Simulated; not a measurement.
System: Cs.

```cif
data_structure
_symmetry_space_group_name_H-M 'P 1'
_symmetry_Int_Tables_number 1
_cell_length_a 7.7716
_cell_length_b 7.7716
_cell_length_c 7.7716
_cell_angle_alpha 90.000
_cell_angle_beta 90.000
_cell_angle_gamma 90.000
_cell_volume 469.39
loop_
_atom_site_label
_atom_site_type_symbol
_atom_site_fract_x
_atom_site_fract_y
_atom_site_fract_z
_atom_site_occupancy
Cs1 Cs 0.00000 0.00000 0.00000 1
Cs2 Cs 0.50000 0.50000 0.00000 1
Cs3 Cs 0.50000 0.00000 0.50000 1
Cs4 Cs 0.00000 0.50000 0.50000 1
```

Space group Fm-3m; a cell that goes back to a database of computed crystals (as listed there, or changed since), not necessarily the ambient phase; computed without spin polarisation.

These are results of an electronic-structure code, DFT PBE, scalar-relativistic, plane waves, PAW, not measurements.

Q: What will maps of the valence pseudo-density and electron localisation function show?

A: Cs–Cs (5.50 Å): ρ is about 0.01 e/Å³ halfway; the ELF is about 0.15 at the midpoint (no shared electron pair shows on this line).

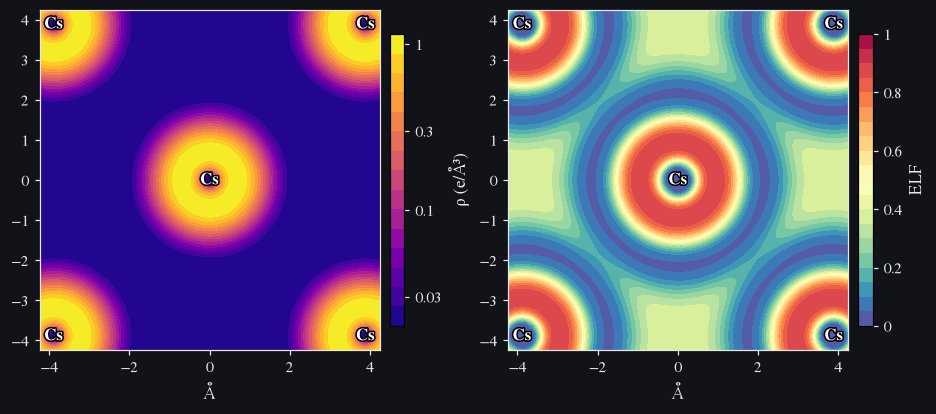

Computed valence pseudo-density and electron localisation function on the (001) plane of the conventional cell, in this order. 

The density is the valence pseudo-density of a PAW calculation; it isn't the true density close to the nuclei.

A run of the PBE cell relaxation behind this took 7.2 s of wall time on 2 threads of Arm Neoverse V1, with a peak memory of 0.4 GiB. The command was `dft run input.yaml --threads 2 --pin off --max-ram 5120MiB --backend cpu --events-out ev --progress --plain --runs-dir out`. The host was shared, and the program was a development build.
